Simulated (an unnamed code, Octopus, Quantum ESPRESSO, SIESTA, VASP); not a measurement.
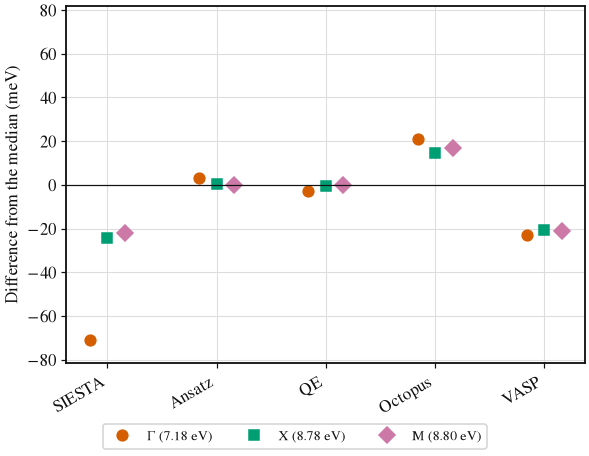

Lowest conduction level at each named k point, counted from the valence-band top at R, for cubic perovskite-type CsCaF3, space group Pm-3m (No. 221), 5 atoms in the cell; cubic a = 4.521 Å. Five programs ran PBE (no spin polarisation, no spin-orbit coupling) on the same cell and 6×6×6 k mesh. The plot shows each result less the median of the plane-wave and real-space runs, which the legend gives.

Question: How well do the programs agree?

Answer: The plane-wave and real-space programs (unnamed code, VASP, Octopus and Quantum ESPRESSO) agree within 45 meV at these points. SIESTA departs by up to −71 meV (at Γ).

| program | kind | valence electrons | Γ (eV) | X (eV) | M (eV) |
| --- | --- | --- | --- | --- | --- |
| SIESTA | local basis | 40 | 7.105 | 8.759 | 8.783 |
| unnamed code | plane waves | 40 | 7.179 | 8.784 | 8.805 |
| Quantum ESPRESSO | plane waves | 40 | 7.173 | 8.783 | 8.805 |
| Octopus | real-space grid | 40 | 7.197 | 8.798 | 8.822 |
| VASP | plane waves | 40 | 7.153 | 8.763 | 8.784 |

Settings. PseudoDojo 0.4 standard (PBE files), Fermi-Dirac smearing of 0.05 eV (SIESTA). Unnamed-code PAW, 420 eV cutoff, Fermi-Dirac smearing of 0.05 eV (unnamed code). SSSP 1.3 efficiency PBE, 748 eV cutoff, Fermi-Dirac smearing of 0.05 eV (Quantum ESPRESSO). pseudodojo_pbe (PseudoDojo 0.5, PBE), Fermi-Dirac smearing of 0.05 eV (Octopus). VASP PAW PBE potentials, release 64 (Cs_sv, Ca_sv, F), 520 eV cutoff, Fermi-Dirac smearing of 0.05 eV (VASP).

LDA, GGA and most meta-GGA functionals understate gaps. The cell comes from a database of computed structures, and whether it is the stable form of this composition wasn't checked. SIESTA: the basis of atomic orbitals isn't converged, which shifts gaps and empty levels.

Time and hardware:

- unnamed code: 2.3 s of wall time on 2 threads of an Intel Xeon at 2.7 GHz, started by `dft run input.yaml --threads 2 --pin off --max-ram 5120MiB --backend cpu --events-out ev --progress --plain --runs-dir out`.
- VASP: on 1 core of an Intel Xeon Platinum 8488C (Sapphire Rapids), started by `mpirun -np 1 vasp_std > vasp.out`.
- Octopus: on 1 thread of an Arm Neoverse V1, started by `OMP_NUM_THREADS=1 octopus > out.log`.
- Quantum ESPRESSO: on 2 cores (one MPI rank each) of an Intel Xeon 6975P-C (Granite Rapids).
- SIESTA: on 1 thread of an Arm Neoverse V2, started by `siesta CsCaF3.fdf > CsCaF3.out 2>&1`.

Time is that of a single run on a shared host, so it is rough. Time includes anything else that the run computed. The unnamed code was a development build. Quantum ESPRESSO was version 7.5.
